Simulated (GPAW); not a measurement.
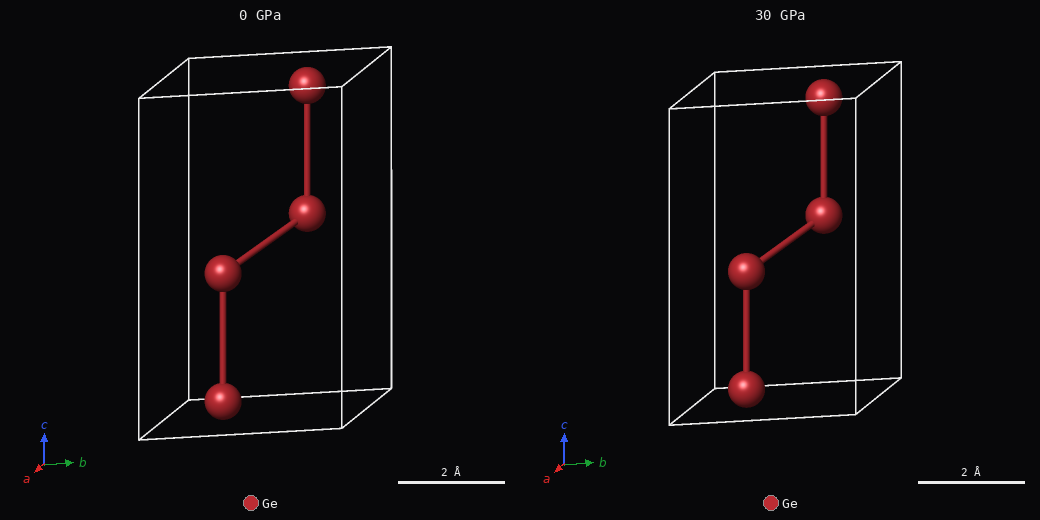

Ge, hexagonal diamond (lonsdaleite type), space group P6₃/mmc (No. 194), relaxed (cell and atoms) under a series of hydrostatic pressures; the conventional cell is drawn at the lowest and the highest, to one scale (sticks follow a distance rule). The start was a structure listed in the Materials Project. This isn't the form of Ge at room conditions, which is diamond.

Alike in all runs: GPAW 26.7.0; functional PBEsol; potentials PAW data sets generated in the run's folder for this functional; cutoff 600 eV; k mesh 7 × 7 × 4 on the run's cell of 4 atoms; occupations fermi-dirac, width 0.05 eV; no spin polarisation; no spin-orbit coupling.

| pressure (GPa) | volume (Å³/atom) | a (Å) | c (Å) |
| --- | --- | --- | --- |
| 0.0 | 22.929 | 4.006 | 6.598 |
| 2.0 | 22.292 | 3.969 | 6.537 |
| 5.0 | 21.532 | 3.923 | 6.462 |
| 10.0 | ? | ? | ? |
| 20.0 | 19.009 | 3.757 | 6.219 |
| 30.0 | 17.929 | 3.682 | 6.108 |

Question: Fit a third-order Birch-Murnaghan equation to the rows given and use it to fill in the volume that is left out.

Answer: The fit gives V0 = 22.91 Å³/atom, B0 = 69 GPa and B0′ = 4.6, which puts the volume at 10.0 GPa at 20.50 Å³/atom. The run gave volume 20.500 Å³/atom; a 3.859 Å; c 6.359 Å.

Question: Which axis yields most up to 30 GPa?

Answer: The axes shrink nearly alike: a −8.1 %, c −7.4 %, against −21.8 % in volume.

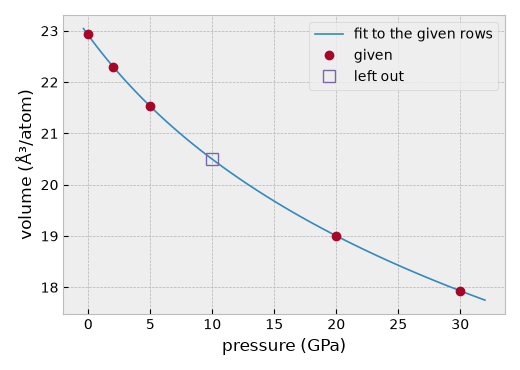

Volume against pressure, with the fit. The structure was kept in its own symmetry, so a change to another phase within this range wouldn't be seen. The gaps aren't listed, since this mesh can miss the band edges.

Caveat: the grids may change between steps.

Run times: 6 timed runs behind this (PBEsol cell relaxation; inputs of 4 atoms) took 85 s to 2.9 min of wall time each (median 1.8 min), on one thread of Arm Neoverse V1. The hosts were shared with other jobs, which can slow a run.
